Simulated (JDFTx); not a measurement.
**Geometry relaxation of C (part 1 of 2)**

- system: C (P6₃/mmc, 4 atoms in the cell)
- method: Kohn-Sham DFT of a periodic cell, LDA, PseudoDojo-SR-LDA-0.4.1-standard, no spin polarisation (JDFTx 1.7.0 (patched build))

The structure derives from an entry of the Crystallography Open Database.

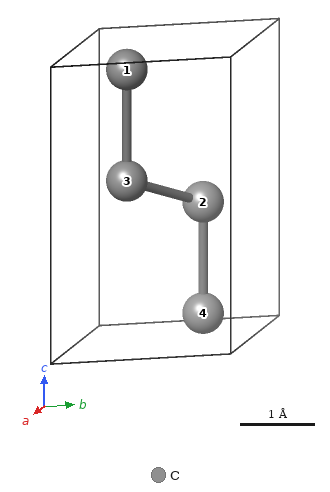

**Figure 1.** The starting structure (ball-and-stick view of the cell of the calculation, seen slightly off an axis; atoms are numbered from 1 in the order of the input). Near neighbours in the crystal (not all of them lie inside the picture): C has 4 C at 1.54 Å.

**Input**
```
lattice Hexagonal 4.7660782589 7.7830260169
coords-type Lattice
ion C      0.6666666667     0.3333333333     0.9375000000 1
ion C      0.3333333333     0.6666666667     0.4375000000 1
ion C      0.6666666667     0.3333333333     0.5625000000 1
ion C      0.3333333333     0.6666666667     0.0625000000 1

ion-species pseudo/C.upf
elec-cutoff 41 328
elec-ex-corr lda-PW
kpoint-folding 12 12 7
elec-smearing Fermi 0.0018374661
elec-n-bands 14
electronic-SCF nIterations 100 energyDiffThreshold 1e-09
electronic-minimize nIterations 30 energyDiffThreshold 1e-7
forces-output-coords Cartesian
lattice-minimize nIterations 40 energyDiffThreshold 1e-6

dump-name run.$VAR
dump End Ecomponents EigStats BandEigs Kpoints Forces Stress ElecDensity Dtot KEdensity
```

Machine: 1 thread of Arm Neoverse V1, 24 GiB of memory available, shared host.

Launched with:
```bash
jdftx -c 1 -i C.in -o C.out
```

**Output**
```
*************** JDFTx 1.7.0 (patched build) ***************

Input parsed successfully to the following command list (including defaults):
[... the input with its defaults ...]

---------- Setting up symmetries ----------

Found 24 point-group symmetries of the bravais lattice
Found 24 space-group symmetries with basis
Applied RMS atom displacement 2.7517e-10 bohrs to make symmetries exact.

---------- Initializing the Grid ----------
R =
[      4.76608     -2.38304            0  ]
[            0      4.12754            0  ]
[            0            0      7.78303  ]
unit cell volume = 153.109
G =
[    1.31831   0.761129         -0  ]
[          0    1.52226          0  ]
[          0         -0   0.807293  ]
Minimum fftbox size, Smin = [  40  40  64  ]
Chosen fftbox size, S = [  40  40  64  ]

---------- Initializing tighter grid for wavefunction operations ----------
R =
[      4.76608     -2.38304            0  ]
[            0      4.12754            0  ]
[            0            0      7.78303  ]
unit cell volume = 153.109
G =
[    1.31831   0.761129         -0  ]
[          0    1.52226          0  ]
[          0         -0   0.807293  ]
Minimum fftbox size, Smin = [  28  28  48  ]
Chosen fftbox size, S = [  28  28  48  ]

---------- Exchange Correlation functional ----------
Initalized Slater LDA exchange.
Initalized Perdew-Wang LDA correlation.

---------- Setting up pseudopotentials ----------
Width of ionic core gaussian charges (only for fluid interactions / plotting) set to 0

Reading pseudopotential file 'pseudo/C.upf':
  'C' pseudopotential, 'SLA  PW   NOGX NOGC' functional
  Generated using ONCVPSP code by D. R. Hamann
  4 valence electrons, 2 orbitals, 4 projectors, 1001 radial grid points, with lMax = 1
    2S    l: 0   occupation:  2.0   eigenvalue: -0.501235
    2P    l: 1   occupation:  2.0   eigenvalue: -0.199029
  Core radius for overlap checks: 1.21 bohrs.

Initialized 1 species with 4 total atoms.

Folded 1 k-points by 12x12x7 to 1008 k-points.

---------- Setting up k-points, bands, fillings ----------
Reduced to 76 k-points under symmetry.
Computing the number of bands and number of electrons
Calculating initial fillings.
nElectrons:  16.000000   nBands: 14   nStates: 76

----- Setting up reduced wavefunction bases (one per k-point) -----
average nbasis = 1919.799 , ideal nbasis = 1919.867

---------- Setting up ewald sum ----------
Optimum gaussian width for ewald sums = 1.693950 bohr.
Real space sum over 1089 unit cells with max indices [  5  5  4  ]
Reciprocal space sum over 2873 terms with max indices [  6  6  8  ]

---------- Allocating electronic variables ----------
Initializing wave functions:  linear combination of atomic orbitals
C pseudo-atom occupations:   s ( 2 )  p ( 2 )
	FillingsUpdate:  mu: +0.642964940  nElectrons: 16.000000
LCAOMinimize: Iter:   0  F: -22.9064784073485086  |grad|_K:  3.049e-04  alpha:  1.000e+00
	FillingsUpdate:  mu: +0.641338265  nElectrons: 16.000000
LCAOMinimize: Iter:   1  F: -22.9074518229588229  |grad|_K:  3.555e-06  alpha:  9.529e-01  linmin:  2.101e-01  cgtest: -4.655e-01
	FillingsUpdate:  mu: +0.641333248  nElectrons: 16.000000
LCAOMinimize: Iter:   2  F: -22.9074519160573011  |grad|_K:  1.681e-06  alpha:  8.644e-01  linmin:  7.026e-05  cgtest:  4.804e-01
LCAOMinimize: Encountered beta<0, resetting CG.
	FillingsUpdate:  mu: +0.641342086  nElectrons: 16.000000
LCAOMinimize: Iter:   3  F: -22.9074519454299406  |grad|_K:  1.707e-08  alpha:  9.471e-01  linmin: -8.034e-04  cgtest:  1.837e-03
LCAOMinimize: Converged (|Delta F|<1.000000e-06 for 2 iters).

--------- Lattice Minimization ---------

-------- Electronic minimization -----------
Will mix electronic density at each iteration.
	FillingsUpdate:  mu: +0.641342086  nElectrons: 16.000000
	FillingsUpdate:  mu: +0.562113955  nElectrons: 16.000000
SCF: Cycle:  0   F: -23.017996181825609   dF: -1.105e-01   |Residual|: 9.786e-02   |deigs|: 4.980e-02
	FillingsUpdate:  mu: +0.562562228  nElectrons: 16.000000
SCF: Cycle:  1   F: -23.019906539311691   dF: -1.910e-03   |Residual|: 4.769e-02   |deigs|: 6.555e-03
	FillingsUpdate:  mu: +0.563736775  nElectrons: 16.000000
SCF: Cycle:  2   F: -23.020474911744728   dF: -5.684e-04   |Residual|: 5.159e-03   |deigs|: 6.942e-03
	FillingsUpdate:  mu: +0.563769212  nElectrons: 16.000000
SCF: Cycle:  3   F: -23.020477414140803   dF: -2.502e-06   |Residual|: 1.734e-03   |deigs|: 4.932e-04
	FillingsUpdate:  mu: +0.563844717  nElectrons: 16.000000
SCF: Cycle:  4   F: -23.020478112922120   dF: -6.988e-07   |Residual|: 1.574e-04   |deigs|: 1.791e-04
	FillingsUpdate:  mu: +0.563847222  nElectrons: 16.000000
SCF: Cycle:  5   F: -23.020478221145751   dF: -1.082e-07   |Residual|: 8.631e-05   |deigs|: 5.674e-05
	FillingsUpdate:  mu: +0.563852304  nElectrons: 16.000000
SCF: Cycle:  6   F: -23.020478256108660   dF: -3.496e-08   |Residual|: 2.265e-05   |deigs|: 4.948e-05
	FillingsUpdate:  mu: +0.563851627  nElectrons: 16.000000
SCF: Cycle:  7   F: -23.020478266542430   dF: -1.043e-08   |Residual|: 1.414e-05   |deigs|: 4.370e-05
	FillingsUpdate:  mu: +0.563851584  nElectrons: 16.000000
SCF: Cycle:  8   F: -23.020478270153401   dF: -3.611e-09   |Residual|: 1.079e-05   |deigs|: 3.995e-05
	FillingsUpdate:  mu: +0.563851292  nElectrons: 16.000000
SCF: Cycle:  9   F: -23.020478271423968   dF: -1.271e-09   |Residual|: 3.830e-06   |deigs|: 3.906e-05
	FillingsUpdate:  mu: +0.563851298  nElectrons: 16.000000
SCF: Cycle: 10   F: -23.020478271863251   dF: -4.393e-10   |Residual|: 1.386e-06   |deigs|: 5.416e-05
	FillingsUpdate:  mu: +0.563851316  nElectrons: 16.000000
SCF: Cycle: 11   F: -23.020478272027045   dF: -1.638e-10   |Residual|: 3.032e-07   |deigs|: 5.637e-05
SCF: Converged (|Delta E|<1.000000e-09 for 2 iters).

Setting wave functions to eigenvectors of Hamiltonian
# Lattice vectors:
R =
[      4.76608     -2.38304            0  ]
[            0      4.12754            0  ]
[            0            0      7.78303  ]
unit cell volume = 153.109

# Strain tensor in Cartesian coordinates:
[            0            0            0  ]
[            0            0            0  ]
[            0            0            0  ]

# Stress tensor in Cartesian coordinates [Eh/a0^3]:
[  0.000615792            0            0  ]
[            0  0.000615792            0  ]
[            0            0 -0.000241476  ]

# Ionic positions in lattice coordinates:
ion C   0.666666666666667   0.333333333333333   0.937500000000000 1
ion C   0.333333333333333   0.666666666666667   0.437500000000000 1
ion C   0.666666666666667   0.333333333333333   0.562500000000000 1
ion C   0.333333333333333   0.666666666666667   0.062500000000000 1

# Forces in Cartesian coordinates:
force C  -0.000000000000000   0.000000000000000  -0.000796754586053 1
force C  -0.000000000000000   0.000000000000000  -0.000796754586053 1
force C  -0.000000000000000   0.000000000000000   0.000796754586053 1
force C  -0.000000000000000   0.000000000000000   0.000796754586053 1

# Energy components:
   Eewald =      -25.5367483188565743
       EH =        1.9501770818787525
     Eloc =       -7.6210216407312457
      Enl =       -1.3021170074867070
      Exc =       -8.6665961799685594
 Exc_core =        1.1037001937773365
       KE =       17.0521275993599524
-------------------------------------
     Etot =      -23.0204782720270451
       TS =        0.0000000000000012
-------------------------------------
        F =      -23.0204782720270451

LatticeMinimize: Iter:   0  F: -23.020478272027045  |grad|_K:  2.591e-02

#--- Lowdin population analysis ---
# oxidation-state C +0.014 +0.014 +0.014 +0.014

-------- Electronic minimization -----------
Will mix electronic density at each iteration.
	FillingsUpdate:  mu: +0.563851316  nElectrons: 16.000000
	FillingsUpdate:  mu: +0.566248008  nElectrons: 16.000000
SCF: Cycle:  0   F: -23.021071879430647   dF: -2.688e-05   |Residual|: 1.435e-03   |deigs|: 6.977e-05
	FillingsUpdate:  mu: +0.566194490  nElectrons: 16.000000
SCF: Cycle:  1   F: -23.021072675357200   dF: -7.959e-07   |Residual|: 6.938e-04   |deigs|: 8.751e-05
	FillingsUpdate:  mu: +0.566146998  nElectrons: 16.000000
SCF: Cycle:  2   F: -23.021072932699870   dF: -2.573e-07   |Residual|: 7.174e-05   |deigs|: 7.718e-05
	FillingsUpdate:  mu: +0.566150840  nElectrons: 16.000000
SCF: Cycle:  3   F: -23.021072971115167   dF: -3.842e-08   |Residual|: 3.746e-05   |deigs|: 8.126e-05
	FillingsUpdate:  mu: +0.566150452  nElectrons: 16.000000
SCF: Cycle:  4   F: -23.021072988186873   dF: -1.707e-08   |Residual|: 9.293e-06   |deigs|: 9.803e-05
	FillingsUpdate:  mu: +0.566150449  nElectrons: 16.000000
SCF: Cycle:  5   F: -23.021072992219402   dF: -4.033e-09   |Residual|: 6.482e-06   |deigs|: 4.018e-05
	FillingsUpdate:  mu: +0.566150574  nElectrons: 16.000000
SCF: Cycle:  6   F: -23.021072993885600   dF: -1.666e-09   |Residual|: 4.108e-06   |deigs|: 7.932e-05
	FillingsUpdate:  mu: +0.566150506  nElectrons: 16.000000
SCF: Cycle:  7   F: -23.021072994275787   dF: -3.902e-10   |Residual|: 3.608e-06   |deigs|: 6.411e-05
	FillingsUpdate:  mu: +0.566150433  nElectrons: 16.000000
SCF: Cycle:  8   F: -23.021072994448577   dF: -1.728e-10   |Residual|: 6.235e-06   |deigs|: 7.248e-05
SCF: Converged (|Delta E|<1.000000e-09 for 2 iters).

Setting wave functions to eigenvectors of Hamiltonian
# Lattice vectors:
R =
[      4.75038     -2.37519            0  ]
[            0      4.11395            0  ]
[            0            0      7.79308  ]
unit cell volume = 152.299

# Strain tensor in Cartesian coordinates:
[  -0.00329433            0            0  ]
[            0  -0.00329433            0  ]
[            0            0   0.00129184  ]

# Stress tensor in Cartesian coordinates [Eh/a0^3]:
[  0.000476069            0            0  ]
[            0  0.000476069            0  ]
[            0            0 -0.000186503  ]

# Ionic positions in lattice coordinates:
ion C   0.666666666666667   0.333333333333333   0.937397629201763 1
ion C   0.333333333333333   0.666666666666667   0.437397629201763 1
ion C   0.666666666666667   0.333333333333333   0.562602370798237 1
ion C   0.333333333333333   0.666666666666667   0.062602370798237 1

# Forces in Cartesian coordinates:
force C  -0.000000000000000   0.000000000000000  -0.000463191186509 1
force C   0.000000000000000  -0.000000000000000  -0.000463191186509 1
force C   0.000000000000000   0.000000000000000   0.000463191186509 1
force C  -0.000000000000000   0.000000000000000   0.000463191186509 1

# Energy components:
   Eewald =      -25.5832038893093419
       EH =        1.9435008388269897
     Eloc =       -7.5867309742790550
      Enl =       -1.3085774892746673
      Exc =       -8.6758101885495531
 Exc_core =        1.1037002241196969
       KE =       17.0860484840173577
-------------------------------------
     Etot =      -23.0210729944485770
       TS =        0.0000000000000012
-------------------------------------
        F =      -23.0210729944485770

LatticeMinimize: Iter:   1  F: -23.021072994448577  |grad|_K:  1.991e-02  alpha:  1.000e+00  linmin: -9.524e-01

#--- Lowdin population analysis ---
# oxidation-state C +0.014 +0.014 +0.014 +0.014
```
